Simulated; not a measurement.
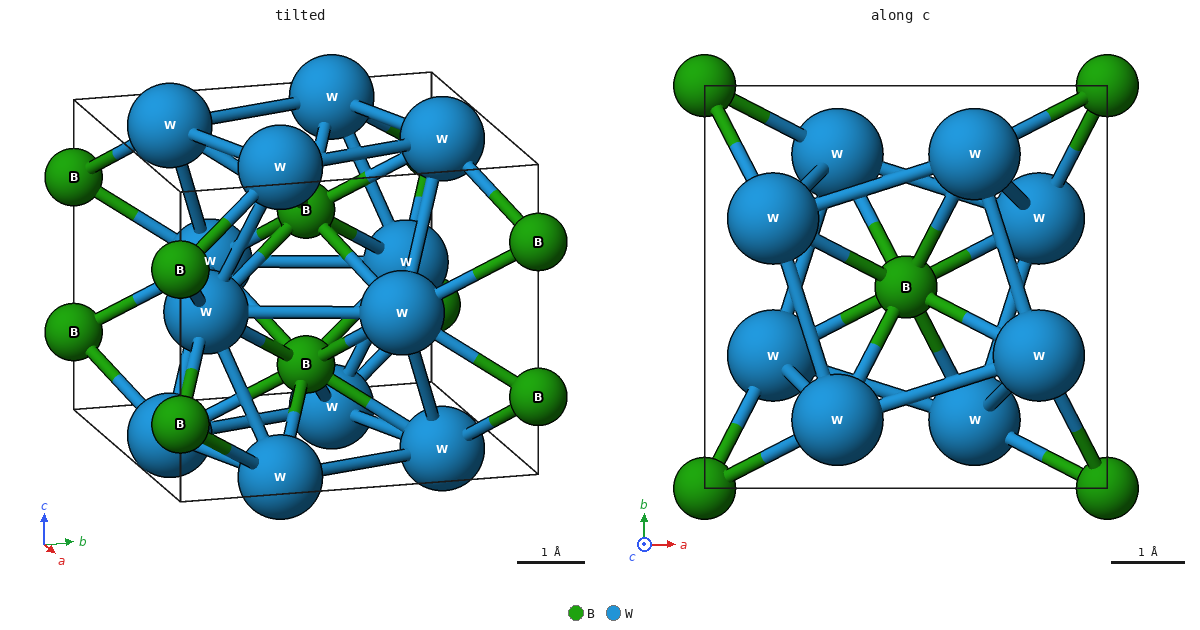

An orthographic ball-and-stick view of the structure, slightly off an axis and along the c axis. The wireframe shows the conventional unit cell.

BW$_{2}$, space group I4/mcm (No. 140), a = 5.580 Å, b = 5.580 Å, c = 4.790 Å, α = 90.00°, β = 90.00°, γ = 90.00°. The initial geometry was a structure as deposited in the Crystallography Open Database. Earlier steps of the study may have refined or changed the cell and positions. It was the input of a calculation with the program.

This one geometry was computed with an electronic-structure code (DFT, plane waves, PAW) at four levels of theory: PBEsol, PBE, r2SCAN and PBE with spin-orbit coupling.

Question: Which level gives the highest pressure at this volume, and what does that say about its equilibrium volume?

Answer: Highest: PBE (0.0 GPa) and PBE with spin-orbit coupling (-0.1 GPa), which points to the largest equilibrium volume. Lowest, with the smallest volume: PBEsol (-8.0 GPa). Levels within 0.5 GPa of each other can't be told apart.

Question: How does the band gap change with the level of theory?

Answer: All levels give a metal.

Question: Collect the results in a table.

Answer:
| level | cutoff (eV) | k-mesh of the run's cell | gap (eV) | pressure (GPa) |
| --- | --- | --- | --- | --- |
| PBEsol | 420 | 10×10×10 | metal | -8.0 |
| PBE | 420 | 10×10×10 | metal | 0.0 |
| r2SCAN | 500 | 10×10×10 | metal | -4.6 |
| PBE with spin-orbit coupling | 420 | 10×10×10 | metal | -0.1 |

Gaps are taken on the k-mesh, the band path or extra points of each run.

Wall-clock times with 6 atoms in the input: PBE single point, 52 s; PBEsol single point, 52 s; r2SCAN single point, 82 s; PBE single point with spin-orbit coupling, 96 s. They ran on 2 threads of Arm Neoverse V2. Launch command: `dft run input.yaml --threads 2 --pin off --max-ram 5120MiB --backend cpu --events-out ev --progress --plain --runs-dir out`. The times give a sense of scale, and aren't a controlled comparison. The hosts were shared with other jobs. The program was a development build.
